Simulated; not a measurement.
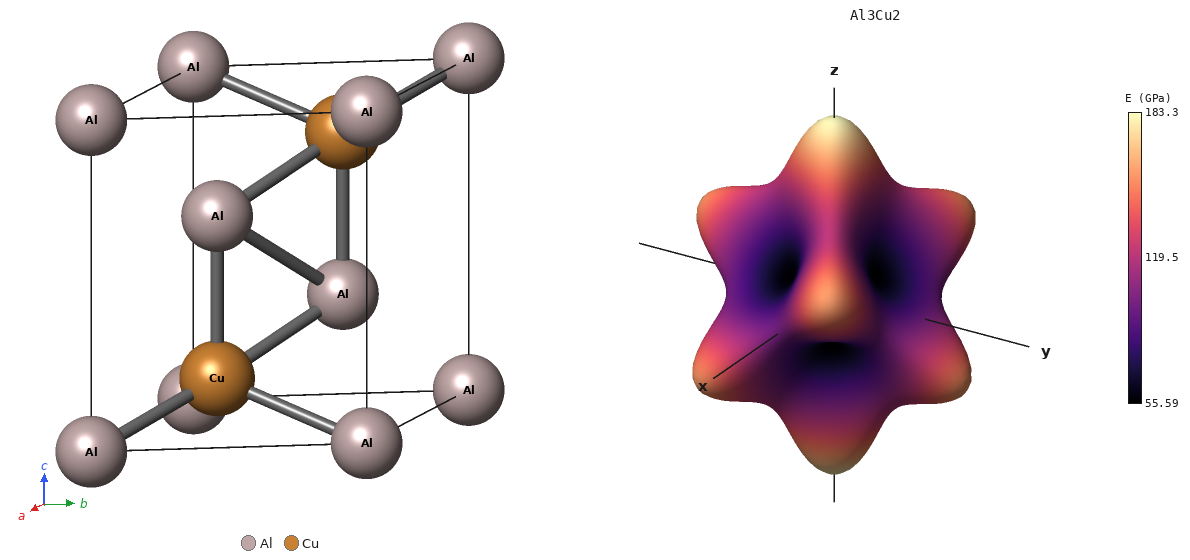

Method: elastic stress-strain coefficients at zero temperature from small strains of the given cell, Voigt order xx yy zz yz xz xy, Cartesian axes of the cell vectors; plane waves with PAW datasets, Γ-centred k mesh. Level: PBE, no spin polarisation.

wave cutoff 420 eV; k mesh 12×12×8; occupations Fermi–Dirac; smearing width 0.15 eV; ions relaxed; strain amplitude 0.005.

The given structure:
```yaml
crystal:
  lattice:
    - [4.14492, 0.00000, 0.00000]
    - [-2.07246, 3.58961, 0.00000]
    - [0.00000, 0.00000, 5.04735]
  atoms:
    - { symbol: Al, position: [0.00000, 0.00000, 0.00000] }
    - { symbol: Al, position: [0.33333, 0.66667, 0.35147] }
    - { symbol: Al, position: [0.66667, 0.33333, 0.64853] }
    - { symbol: Cu, position: [0.33333, 0.66667, 0.84073] }
    - { symbol: Cu, position: [0.66667, 0.33333, 0.15927] }
```

Young's modulus as a surface whose radius and colour give its value in each direction for Al₃Cu₂, space group P-3m1 (No. 164). The cell is drawn beside the plot.

Over all directions E runs from 56 to 183 GPa, a ratio of 3.3, a strong anisotropy. E is 101 GPa along x, 101 GPa along y and 183 GPa along z, and 116 GPa along the body diagonal x + y + z. The Hill averages are K = 100 GPa and G = 41 GPa, Poisson's ratio 0.32; K/G = 2.43, above Pugh's empirical 1.75, a sign of ductile behaviour in a metal.

Caveats: metal sensitive to the k mesh.

Input of the run:
```
crystal:
  lattice:
    - [4.1449225327, 0.0, 0.0]
    - [-2.0724612664, 3.5896082101, 0.0]
    - [0.0, 0.0, 5.0473471663]
  atoms:
    - { symbol: Al, position: [0.0, 0.0, 0.0] }
    - { symbol: Al, position: [0.3333333333, 0.6666666667, 0.3514668255] }
    - { symbol: Al, position: [0.6666666667, 0.3333333333, 0.6485331745] }
    - { symbol: Cu, position: [0.3333333333, 0.6666666667, 0.8407320812] }
    - { symbol: Cu, position: [0.6666666667, 0.3333333333, 0.1592679188] }
basis:
  ecutwfc: 420
kpoints:
  mp_grid: { grid: [12, 12, 8] }
hamiltonian:
  xc: pbe
scf:
  occupations: { method: fermi_dirac, width: 0.15 }
output:
  forces: true
  stress: true
  eigenvalues: true
elastic:
  mode: relaxed_ion
  amplitude: 0.005
  stencil: two_point
```

Run as:
```bash
dft run input.yaml --threads 1 --pin off --max-ram 3072MiB --backend cpu --events-out ev --progress --plain --runs-dir out
```

Run time: the PBE elastic-constant run behind this (5 atoms in its input) took 23 min on one thread of Arm Neoverse V1, with a peak memory of 0.86 GiB. The host was shared, and the program was a development build.
